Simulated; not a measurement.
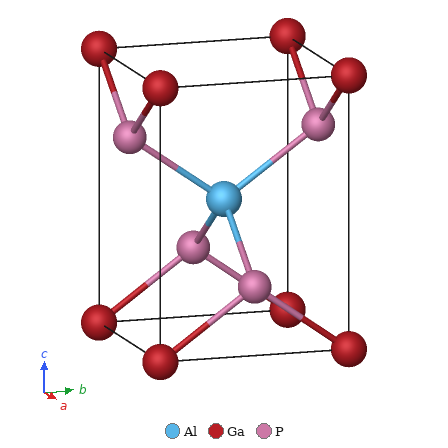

System: substitution (removed Ga, added Sc) in AlGaP₂. The picture shows the cell.

Starting cell:
```xyz
4
Lattice="3.8961 0.0000 0.0000 0.0000 3.8961 0.0000 0.0000 0.0000 5.5020" Properties=species:S:1:pos:R:3 pbc="T T T"
Al    1.9481    1.9481    2.7510
Ga    0.0000    0.0000    0.0000
P     0.0000    1.9481    1.3821
P     1.9481    0.0000    4.1199
```

Calculation: charge states of a point defect in a periodic supercell, each relaxed, energies over the elements' standard states with the Fermi level at the host's valence band top, point-charge and potential alignment terms added, no band filling term, levels over that top; plane waves with PAW datasets; energies extrapolated to zero smearing. Level: PBE, allowed.

```json
{"setting": "host atoms in supercell", "value": "32"}
{"setting": "wave cutoff", "value": "420 eV"}
{"setting": "k mesh", "value": "2×2×2"}
{"setting": "occupations", "value": "Gaussian"}
{"setting": "smearing width", "value": "0.01 eV"}
{"setting": "k shift", "value": "(0, 0, 0) (mesh steps)"}
{"setting": "start displacement", "value": "0 Å"}
{"setting": "defect kind", "value": "substitution"}
{"setting": "removed element", "value": "Ga"}
{"setting": "added element", "value": "Sc"}
{"setting": "defect place", "value": "(0, 0, 0) (fraction of the host cell vector)"}
{"setting": "host gap", "value": "1.632 eV"}
{"setting": "static dielectric xx yy zz", "value": "(11.58, 11.58, 11.63)"}
```

Predict the formation energy of each charge state against the Fermi level.

Of the charges run, 0 is the lowest at every Fermi level in the gap, so no transition level between them lies inside it. Of the charges run, the lowest is 0 at the valence band top, 0 at mid-gap and 0 at the conduction band bottom, 1.63 eV higher. With the Fermi level at mid-gap the formation energy is −0.6 eV against the elements' standard states.

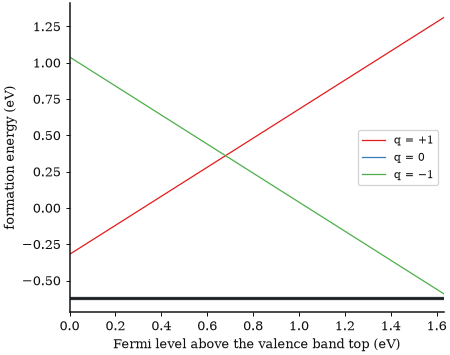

The thick line follows the lowest charge state; the axis spans the host's computed gap.

Caveats: charged cell in a neutralising background; coarse k mesh; fractional moment from partly filled bands; narrow smearing for a metal; potential alignment in doubt; small supercell; symmetry that the supercell leaves at the site kept.

Wall times with 32 atoms in the input: PBE single point, 9.8 s; PBE relaxation (3 runs), 28 to 51 s each. They ran on 4 threads of Arm Neoverse V1. Launch command: `dft run input.yaml --threads 4 --pin off --max-ram 8192MiB --backend cpu --events-out ev --progress --plain --runs-dir out`. This isn't a like-for-like benchmark. The machines were shared with other jobs. The program was a development build.
